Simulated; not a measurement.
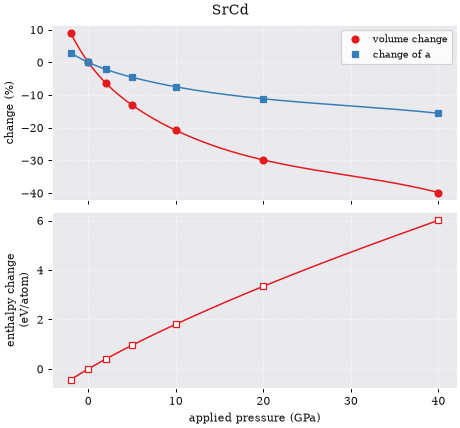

Method: volume, enthalpy and cell of a crystal along a series of hydrostatic pressures at zero temperature, keeping its symmetry; changes are against the given cell; the k mesh follows the cell and the gap; plane waves with PAW datasets, Γ-centred k mesh; energies extrapolated to zero smearing. Level: r2SCAN, no spin polarisation.

- wave cutoff: 500 eV
- occupations: Gaussian
- k mesh at zero pressure: 10×10×10
- smearing width at zero pressure: 0.1 eV

Cell as given: a = 4.044 Å, b = 4.044 Å, c = 4.044 Å, α = 90.00°, β = 90.00°, γ = 90.00°; 2 atoms.

Caption: Volume change, change of a and enthalpy change against applied pressure for SrCd, space group Pm-3m (No. 221).

The change of b equals the change of a; the change of c equals the change of a.

The volume change falls from 8.90 % at applied pressure −2 GPa to −39.81 % at 40 GPa. The change of a falls from 2.88 % at applied pressure −2 GPa to −15.57 % at 40 GPa. The enthalpy change rises from −0.43 eV/atom at applied pressure −2 GPa to 6.01 eV/atom at 40 GPa. The solid is metallic at every point.

Input of one of the runs behind the figure:
```
crystal:
  lattice:
    - [3.8526319977, 0.0, 0.0]
    - [0.0, 3.8526319977, 0.0]
    - [0.0, 0.0, 3.8526319977]
  atoms:
    - { symbol: Sr, position: [0.5, 0.5, 0.5] }
    - { symbol: Cd, position: [0.0, 0.0, 0.0] }
basis:
  ecutwfc: 500
kpoints:
  mp_grid: { grid: [10, 10, 10] }
hamiltonian:
  xc: r2scan
scf:
  occupations: { method: gaussian, width: 0.1 }
output:
  forces: true
  stress: true
  eigenvalues: true
relax:
  adjacent_minimum: "off"
  f_tol: 0.008
  max_steps: 50
  cell: { stress_tol: 0.08, p_target: 5.0 }
```

Run as:
```bash
dft run input.yaml --threads 1 --pin off --max-ram 2560MiB --backend cpu --events-out ev --progress --plain --runs-dir out
```

Time and hardware: 7 timed runs behind this (inputs of 2 atoms) took 26 to 62 s of wall time each (median 41 s), on one thread of Arm Neoverse V1. Of these: r2SCAN cell relaxation, 39 s. The hosts were shared, so the times are rough. The program was a development build.
